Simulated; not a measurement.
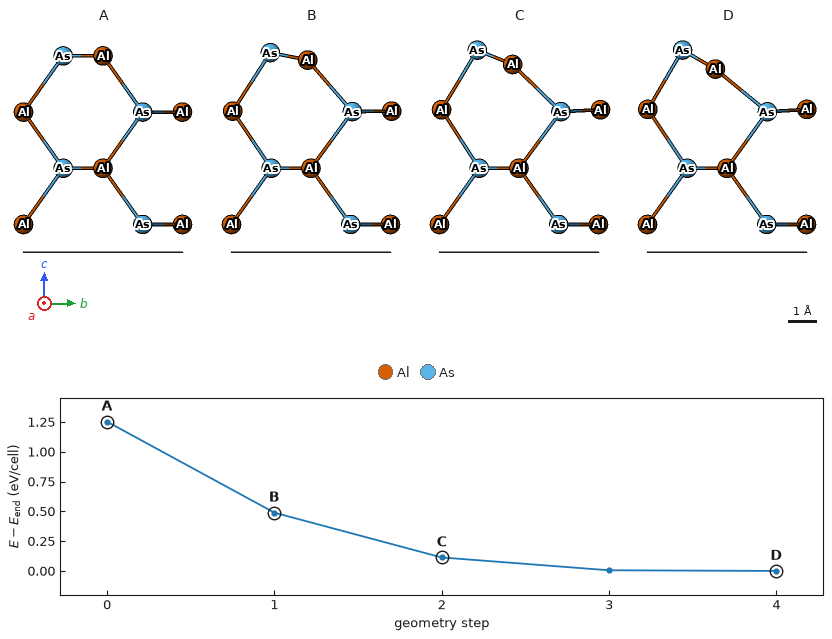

Frames of a constrained relaxation of a slab of composition AlAs (cut from the F-43m phase), marked on the history of the run. A ball-and-stick model of the cell of the calculation, outlined in the plane, without the vacuum (origin shifted), seen along the a axis.

Case: clean slab, lower half held. The slab is the (1 1 0) face of AlAs. 8 atoms are held fixed.

These are results of DFT PBE, scalar-relativistic, plane waves, PAW, not measurements.

Input
```yaml
crystal:
  lattice:
    - [8.100068468, 0.0, 0.0]
    - [0.0, 5.7276133418, 0.0]
    - [0.0, 0.0, 23.075051351]
  atoms:
    - { symbol: Al, position: [0.25, 0.5, 0.3683632106] }
    - { symbol: Al, position: [0.75, 0.5, 0.3683632106] }
    - { symbol: As, position: [0.5, 0.25, 0.3683632106] }
    - { symbol: As, position: [0.0, 0.25, 0.3683632106] }
    - { symbol: Al, position: [0.5, 0.0, 0.4561210702] }
    - { symbol: Al, position: [0.0, 0.0, 0.4561210702] }
    - { symbol: As, position: [0.75, 0.75, 0.4561210702] }
    - { symbol: As, position: [0.25, 0.75, 0.4561210702] }
    - { symbol: Al, position: [0.75, 0.5, 0.5438789298] }
    - { symbol: Al, position: [0.25, 0.5, 0.5438789298] }
    - { symbol: As, position: [0.0, 0.25, 0.5438789298] }
    - { symbol: As, position: [0.5, 0.25, 0.5438789298] }
    - { symbol: Al, position: [0.0, 0.0, 0.6316367894] }
    - { symbol: Al, position: [0.5, 0.0, 0.6316367894] }
    - { symbol: As, position: [0.25, 0.75, 0.6316367894] }
    - { symbol: As, position: [0.75, 0.75, 0.6316367894] }
basis:
  ecutwfc: 420
kpoints:
  mp_grid: { grid: [4, 5, 1] }
hamiltonian:
  xc: pbe
scf:
  occupations: { method: gaussian, width: 0.05 }
output:
  forces: true
  eigenvalues: true
  write_density: true
  write_potential: true
  elf: true
  volumetric_format: npy
relax:
  adjacent_minimum: "off"
  f_tol: 0.03
  max_steps: 70
  constraints: [{ sites: [0, 1, 2, 3, 4, 5, 6, 7] }]
efield:
  axis: 3
  dipole_correction: true
  ramp_width: 0.04
```

Run as
```bash
dft run input.yaml --threads 4 --pin off --max-ram 10240MiB --backend cpu --events-out ev --progress --plain --runs-dir out
```

**Describe the path.**

The largest moves, 0.63 Å, are those of Al13 and Al14. Al13 goes at 41° to the normal (−c side). By element the largest moves are Al 0.63 Å, As 0.27 Å. The cell doesn't change. Some distances before and after: As7–Al9 2.480 → 2.553 Å, As11–Al13 2.480 → 2.425 Å, Al13–As15 2.480 → 2.444 Å, Al5–As12 2.480 → 2.504 Å. Bond angles that change, for instance: Al10–As15–Al13 109.5° → 90.2°, Al5–As12–Al14 109.5° → 93.8°, As11–Al13–As15 109.5° → 123.5°. Over 4 geometry steps the energy falls by 1.253 eV per cell of the calculation. The largest force component left free by the constraints goes from 1.3 to 0.016 eV/Å. From step 0 to 1: Al atoms move most (0.19 Å), energy −0.764 eV per cell of the calculation. From step 1 to 2: Al atoms move most (0.19 Å), energy −0.376 eV per cell of the calculation. From step 2 to 4: Al atoms move most (0.25 Å), energy −0.113 eV per cell of the calculation.

A run of the PBE relaxation behind this (16 atoms in its input) took 2.2 min of wall time on 4 threads of Arm Neoverse V1, with a peak memory of 2.3 GiB. The host was shared, so the time is rough. The program was a development build.
